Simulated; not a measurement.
System: PbS, space group Cmcm (No. 63).

Starting cell:
```
Pb S
1.0
     2.07995   -5.99130    0.00000
     2.07995    5.99130    0.00000
     0.00000    0.00000    4.27932
Pb S
2 2
Direct
  0.13056 0.86944 0.25000
  0.86944 0.13056 0.75000
  0.35480 0.64520 0.25000
  0.64520 0.35480 0.75000
```

How it was computed, with an electronic-structure code: plane-wave DFT, no spin polarisation; energies at scaled volumes of the given cell, shape and fractions fixed, counted from the fit's minimum, third-order Birch-Murnaghan fit. Level: PBE.

k mesh 7×7×6; occupations Fermi–Dirac; smearing width 0.05 eV; potentials built-in PAW large core; wave cutoff 420 eV; density cutoff 1680 eV.

Describe the result: the energy against volume. The volume takes the values 25.06, 25.60, 26.13, 26.66, 27.20, 27.73, 28.26 Å³/atom.

A third-order Birch–Murnaghan fit gives V0 = 27.21 Å³/atom, B0 = 50.6 GPa and B′ = 4.3. The energy is 30.86 meV/atom at volume 25.06 Å³/atom and 6.07 meV/atom at 28.26 Å³/atom; the lowest computed point is at volume 27.20 Å³/atom (0.00 meV/atom).

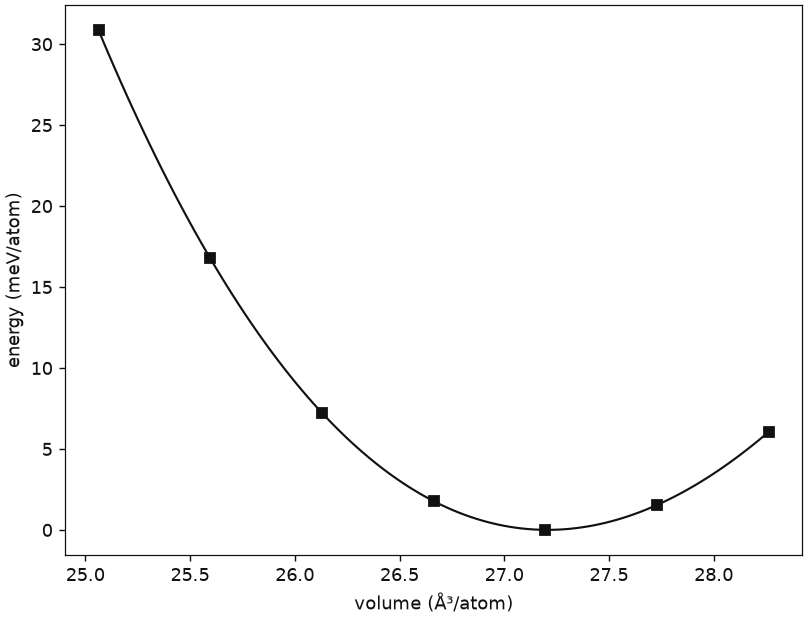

Limits of the calculation: spin-orbit coupling left out, heavy elements; the atomic fractions, and in a volume scan the shape, are frozen while scaling, which makes layered, chain and framework solids too stiff.

Time and hardware: the PBE equation of state behind this (4 atoms in its input) took 37 s on 2 threads of Arm Neoverse V2. The host was shared, and the program was a development build.
